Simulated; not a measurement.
Single-point calculation, with input and output: Ti48ClO15 (charge +1) (part 3 of 3)

Ti48ClO15 (defect cell, 64 atoms in the cell, total charge +1); DFT PBE, scalar-relativistic, plane waves, PAW, spin-polarised; cutoff 420 eV, 3×3×1 k-mesh, Gaussian smearing of 0.05 eV, collinear spins. The structure derives from a Materials Project entry.

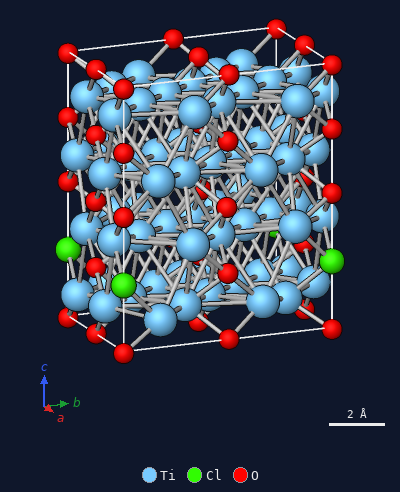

Fig. 1: The structure (ball-and-stick view of the cell of the calculation, seen slightly off an axis). An atom can appear more than once, as a periodic image.

### Output, continued
```
  k-point 1 ↑: bands = ["-43.0136", "-42.9958", "-42.9867", "-42.9800", "-42.9756", "-42.9739", "-42.9696", "-42.9592", "-42.9529", "-42.9460", ... 195 levels left out ..., "-6.3274", "-6.3269", "-5.0383", "4.7418", "5.3528", "5.3992", "5.4193", "5.8368", "5.8489", "6.4146", "6.5101", "6.5146", "6.6522", "6.6613", "6.6936", "6.7173", "6.7469", "6.8251", "6.8720", "6.8843", "6.8897", "6.8937", "6.9013", "6.9115", "6.9117", "6.9135", "6.9244", "6.9271", "6.9284",
      "6.9536", "6.9572", "6.9584", "7.0771", "7.0978", "7.1047", "7.1131", "7.1164", "7.1217", "7.1540", "7.1652", "7.1884", "7.2047", "7.2191", "7.2439", "7.2538", "7.2633", "7.2676", "9.2263", "9.2435", "9.2941", "9.5828", "9.6679", "10.3337", "10.9005", "10.9206", "10.9242", "10.9673", "11.2983", "11.3408", "11.6116", "11.6221", "11.6557", "11.6685", "11.7688", "11.7808", "12.1153", "12.1581", "12.2065", "12.2363",
      "12.2482", "12.2874", "12.3258", "12.3541", "12.3964", "12.3980", "12.4217", "12.4340", "12.4435", "12.4481", "12.4653", "12.4743", "12.4992", "12.5064", "12.5202", "12.5670", "12.6165", "12.6613", "12.6747", "12.7656", "12.7710", "12.7796", "12.7979", "12.8014", "12.8048", "12.8567", "12.9627", "13.0250", "13.0648", "13.1034", "13.1109", "13.1422", "13.1443", "13.1758", "13.1869", "13.2051", "13.2265", "13.2318", "13.2424", "13.2465",
      "13.2484", "13.2563", "13.2895", "13.3030", "13.3104", "13.3228", "13.3283", "13.3576", "13.3617", "13.3919", "13.4241", "13.4622", "13.5687", "13.5721", "13.7523", "13.7553", "13.8060", "13.8189", "14.0502", "14.0968", "14.1680", "14.1841", "14.2166", "14.2726", "14.2745", "14.2982", "14.3012", "14.3526", "14.3985", "14.4021", "14.4301", "14.4442", "14.4618", "14.4633", "14.5005", "14.5020", "14.5271", "14.5503", "14.6512", "14.6767",
      "14.6787", "14.6867", "14.7234", "14.7344", "14.7349", "14.7530", "14.7726", "14.7739", "14.8094", "14.8190", "14.8321", "14.8541", "14.8776", "14.9231", "14.9305", "14.9318", "14.9682", "14.9703", "14.9967", "15.0133", "15.0274", "15.0555", "15.0677", "15.0900", "15.1156", "15.1527", "15.1982", "15.2548", "15.3204", "15.3339", "15.3407", "15.3764", "15.4389", "15.4693", "15.4786", "15.5011", "15.5235", "15.5347", "15.5625", "15.5718",
      "15.5736", "15.5904", "15.5992", "15.6721", "15.7385", "15.7745", "15.7762", "15.8036", "15.8372", "15.8496", "15.9591"]
  k-point 2 ↑: bands = ["-43.0136", "-42.9959", "-42.9867", "-42.9800", "-42.9756", "-42.9740", "-42.9696", "-42.9593", "-42.9529", "-42.9460", ... 195 levels left out ..., "-6.3273", "-6.3269", "-5.0383", "4.7418", "5.3527", "5.3995", "5.4191", "5.8368", "5.8489", "6.4145", "6.5102", "6.5147", "6.6521", "6.6614", "6.6936", "6.7173", "6.7469", "6.8250", "6.8721", "6.8843", "6.8897", "6.8936", "6.9017", "6.9115", "6.9117", "6.9132", "6.9246", "6.9269", "6.9283",
      "6.9534", "6.9572", "6.9584", "7.0771", "7.0979", "7.1046", "7.1133", "7.1161", "7.1218", "7.1538", "7.1654", "7.1881", "7.2050", "7.2191", "7.2440", "7.2539", "7.2630", "7.2675", "9.2260", "9.2440", "9.2939", "9.5828", "9.6679", "10.3338", "10.9005", "10.9206", "10.9242", "10.9673", "11.2984", "11.3409", "11.6115", "11.6221", "11.6556", "11.6683", "11.7689", "11.7808", "12.1155", "12.1582", "12.2065", "12.2365",
      "12.2482", "12.2875", "12.3258", "12.3542", "12.3966", "12.3980", "12.4216", "12.4339", "12.4435", "12.4481", "12.4654", "12.4743", "12.4992", "12.5064", "12.5201", "12.5670", "12.6165", "12.6612", "12.6747", "12.7653", "12.7714", "12.7795", "12.7979", "12.8013", "12.8050", "12.8566", "12.9626", "13.0252", "13.0650", "13.1035", "13.1108", "13.1422", "13.1441", "13.1756", "13.1870", "13.2053", "13.2264", "13.2319", "13.2424", "13.2465",
      "13.2483", "13.2562", "13.2893", "13.3029", "13.3105", "13.3227", "13.3283", "13.3575", "13.3620", "13.3922", "13.4238", "13.4619", "13.5685", "13.5720", "13.7523", "13.7553", "13.8060", "13.8192", "14.0502", "14.0969", "14.1678", "14.1846", "14.2169", "14.2725", "14.2747", "14.2981", "14.3013", "14.3524", "14.3982", "14.4021", "14.4301", "14.4441", "14.4621", "14.4632", "14.5004", "14.5015", "14.5269", "14.5505", "14.6512", "14.6767",
      "14.6788", "14.6868", "14.7236", "14.7344", "14.7350", "14.7531", "14.7725", "14.7737", "14.8091", "14.8190", "14.8321", "14.8541", "14.8778", "14.9230", "14.9306", "14.9320", "14.9681", "14.9701", "14.9967", "15.0133", "15.0272", "15.0558", "15.0677", "15.0900", "15.1156", "15.1527", "15.1983", "15.2551", "15.3204", "15.3339", "15.3405", "15.3764", "15.4391", "15.4693", "15.4790", "15.5013", "15.5236", "15.5347", "15.5621", "15.5715",
      "15.5735", "15.5904", "15.5992", "15.6723", "15.7383", "15.7745", "15.7761", "15.8034", "15.8371", "15.8494", "15.9592"]
  k-point 4 ↓: bands = ["-43.0136", "-42.9960", "-42.9866", "-42.9799", "-42.9754", "-42.9743", "-42.9696", "-42.9594", "-42.9529", "-42.9459", ... 195 levels left out ..., "-6.3273", "-6.3269", "-5.0383", "4.7418", "5.3528", "5.3993", "5.4192", "5.8368", "5.8489", "6.4145", "6.5102", "6.5145", "6.6521", "6.6615", "6.6936", "6.7174", "6.7467", "6.8250", "6.8721", "6.8843", "6.8896", "6.8936", "6.9015", "6.9115", "6.9117", "6.9134", "6.9244", "6.9270", "6.9284",
      "6.9535", "6.9573", "6.9583", "7.0771", "7.0978", "7.1047", "7.1132", "7.1162", "7.1218", "7.1536", "7.1655", "7.1882", "7.2049", "7.2191", "7.2440", "7.2537", "7.2632", "7.2676", "9.2262", "9.2438", "9.2940", "9.5828", "9.6679", "10.3338", "10.9005", "10.9206", "10.9241", "10.9674", "11.2984", "11.3410", "11.6114", "11.6222", "11.6557", "11.6681", "11.7689", "11.7807", "12.1156", "12.1581", "12.2065", "12.2365",
      "12.2480", "12.2876", "12.3258", "12.3542", "12.3965", "12.3980", "12.4216", "12.4340", "12.4435", "12.4481", "12.4653", "12.4743", "12.4993", "12.5064", "12.5202", "12.5669", "12.6166", "12.6609", "12.6748", "12.7655", "12.7714", "12.7792", "12.7979", "12.8013", "12.8054", "12.8565", "12.9624", "13.0252", "13.0651", "13.1037", "13.1108", "13.1420", "13.1440", "13.1758", "13.1869", "13.2054", "13.2266", "13.2320", "13.2423", "13.2464",
      "13.2482", "13.2562", "13.2892", "13.3028", "13.3106", "13.3225", "13.3282", "13.3574", "13.3620", "13.3924", "13.4239", "13.4616", "13.5685", "13.5721", "13.7525", "13.7552", "13.8060", "13.8192", "14.0503", "14.0970", "14.1679", "14.1848", "14.2173", "14.2725", "14.2747", "14.2982", "14.3012", "14.3517", "14.3979", "14.4022", "14.4300", "14.4442", "14.4619", "14.4635", "14.4999", "14.5014", "14.5272", "14.5506", "14.6510", "14.6770",
      "14.6785", "14.6869", "14.7240", "14.7345", "14.7352", "14.7531", "14.7725", "14.7735", "14.8090", "14.8189", "14.8320", "14.8543", "14.8781", "14.9229", "14.9307", "14.9319", "14.9682", "14.9700", "14.9967", "15.0128", "15.0268", "15.0563", "15.0672", "15.0900", "15.1156", "15.1527", "15.1982", "15.2552", "15.3201", "15.3341", "15.3403", "15.3764", "15.4393", "15.4691", "15.4792", "15.5016", "15.5239", "15.5350", "15.5620", "15.5715",
      "15.5734", "15.5902", "15.5991", "15.6726", "15.7383", "15.7744", "15.7757", "15.8035", "15.8372", "15.8492", "15.9593"]
--- Löwdin populations: 64 sites ---
  site symbol       q [e]    m [muB]
     0     Ti     11.6192    -0.0000
     1     Ti     11.6259    -0.0000
     2     Ti     11.7448    -0.0000
     3     Ti     11.6252    -0.0000
     4     Ti     11.6244    -0.0000
     5     Ti     11.6234    -0.0000
     6     Ti     11.6236    -0.0000
     7     Ti     11.6225    -0.0000
     8     Ti     11.7447    -0.0000
     9     Ti     11.6251    -0.0000
    10     Ti     11.6192    -0.0000
    11     Ti     11.6259    -0.0000
    12     Ti     11.6239    -0.0000
    13     Ti     11.6225    -0.0000
    14     Ti     11.6243    -0.0000
    15     Ti     11.6234    -0.0000
    16     Ti     11.6192    -0.0000
    17     Ti     11.6259    -0.0000
    18     Ti     11.6237    -0.0000
    19     Ti     11.6226    -0.0000
    20     Ti     11.7446    -0.0000
    21     Ti     11.6251    -0.0000
    22     Ti     11.6243    -0.0000
    23     Ti     11.6233    -0.0000
    24     Ti     11.6191    -0.0000
    25     Ti     11.6259    -0.0000
    26     Ti     11.6242    -0.0000
    27     Ti     11.6234    -0.0000
    28     Ti     11.6239    -0.0000
    29     Ti     11.6226    -0.0000
    30     Ti     11.7448    -0.0000
    31     Ti     11.6252    -0.0000
    32     Ti     11.7449    -0.0000
    33     Ti     11.6252    -0.0000
    34     Ti     11.6237    -0.0000
    35     Ti     11.6226    -0.0000
    36     Ti     11.6244    -0.0000
    37     Ti     11.6234    -0.0000
    38     Ti     11.6191    -0.0000
    39     Ti     11.6260    -0.0000
    40     Ti     11.7447    -0.0000
    41     Ti     11.6251    -0.0000
    42     Ti     11.6242    -0.0000
    43     Ti     11.6234    -0.0000
    44     Ti     11.6193    -0.0000
    45     Ti     11.6260    -0.0000
    46     Ti     11.6239    -0.0000
    47     Ti     11.6225    -0.0000
    48     Cl      6.8242    -0.0000
    49      O      6.6376     0.0000
    50      O      6.6521     0.0000
    51      O      6.6466    -0.0000
    52      O      6.6520     0.0000
    53      O      6.6466    -0.0000
    54      O      6.6521     0.0000
    55      O      6.6466    -0.0000
    56      O      6.6490     0.0000
    57      O      6.6490     0.0000
    58      O      6.6406     0.0000
    59      O      6.6406     0.0000
    60      O      6.6406     0.0000
    61      O      6.6406     0.0000
    62      O      6.6406     0.0000
    63      O      6.6406     0.0000
  spilling = 0.010188 (of n_electrons = 672.000000)
--- Bader charges: 64 sites ---
  site symbol  charge [e]  shift [e]    m [muB]
     0     Ti      0.5450     0.0000     0.0000
     1     Ti      0.4833     0.0001     0.0000
     2     Ti      0.3646     0.0002     0.0000
     3     Ti      0.4900     0.0001     0.0000
     4     Ti      0.4879     0.0001     0.0000
     5     Ti      0.5092     0.0000     0.0000
     6     Ti      0.4922     0.0001     0.0000
     7     Ti      0.5163     0.0000     0.0000
     8     Ti      0.3648     0.0002     0.0000
     9     Ti      0.4903     0.0001     0.0000
    10     Ti      0.5454     0.0000     0.0000
    11     Ti      0.4834     0.0001     0.0000
    12     Ti      0.4922     0.0001     0.0000
    13     Ti      0.5153     0.0000     0.0000
    14     Ti      0.4874     0.0001     0.0000
    15     Ti      0.5095     0.0000     0.0000
    16     Ti      0.5450     0.0000     0.0000
    17     Ti      0.4830     0.0001     0.0000
    18     Ti      0.4920     0.0001     0.0000
    19     Ti      0.5156     0.0000     0.0000
    20     Ti      0.3648     0.0002     0.0000
    21     Ti      0.4906     0.0001     0.0000
    22     Ti      0.4876     0.0001     0.0000
    23     Ti      0.5094     0.0000     0.0000
    24     Ti      0.5452     0.0000     0.0000
    25     Ti      0.4842     0.0001     0.0000
    26     Ti      0.4878     0.0001     0.0000
    27     Ti      0.5100     0.0000     0.0000
    28     Ti      0.4923     0.0001     0.0000
    29     Ti      0.5154     0.0000     0.0000
    30     Ti      0.3646     0.0002     0.0000
    31     Ti      0.4891     0.0001     0.0000
    32     Ti      0.3642     0.0002     0.0000
    33     Ti      0.4894     0.0001     0.0000
    34     Ti      0.4921     0.0001     0.0000
    35     Ti      0.5154     0.0000     0.0000
    36     Ti      0.4879     0.0001     0.0000
    37     Ti      0.5094     0.0000     0.0000
    38     Ti      0.5454     0.0000     0.0000
    39     Ti      0.4841     0.0001     0.0000
    40     Ti      0.3649     0.0002     0.0000
    41     Ti      0.4910     0.0001     0.0000
    42     Ti      0.4877     0.0001     0.0000
    43     Ti      0.5101     0.0000     0.0000
    44     Ti      0.5449     0.0000     0.0000
    45     Ti      0.4829     0.0001     0.0000
    46     Ti      0.4920     0.0001     0.0000
    47     Ti      0.5152     0.0000     0.0000
    48     Cl     -1.2381     0.0010     0.0000
    49      O     -1.4122     0.0004     0.0000
    50      O     -1.4162     0.0001     0.0000
    51      O     -1.4078     0.0002     0.0000
    52      O     -1.4163     0.0001     0.0000
    53      O     -1.4078     0.0002     0.0000
    54      O     -1.4163     0.0001     0.0000
    55      O     -1.4078     0.0002     0.0000
    56      O     -1.3876     0.0000     0.0000
    57      O     -1.3877     0.0000     0.0000
    58      O     -1.4053     0.0002     0.0000
    59      O     -1.4054     0.0002     0.0000
    60      O     -1.4054     0.0002     0.0000
    61      O     -1.4054     0.0002     0.0000
    62      O     -1.4054     0.0002     0.0000
    63      O     -1.4054     0.0002     0.0000
  estimated error of the sums over rays = 9.2e-4 e
```

The run behind this (64 atoms in its input) took 6.2 min of wall time on 8 threads of Arm Neoverse V2, with a peak memory of 9.8 GiB. Launch command: `dft run input.yaml --threads 8 --pin off --max-ram 16384MiB --backend cpu --events-out ev --progress --plain --runs-dir out`. The host was shared, and the program was a development build.
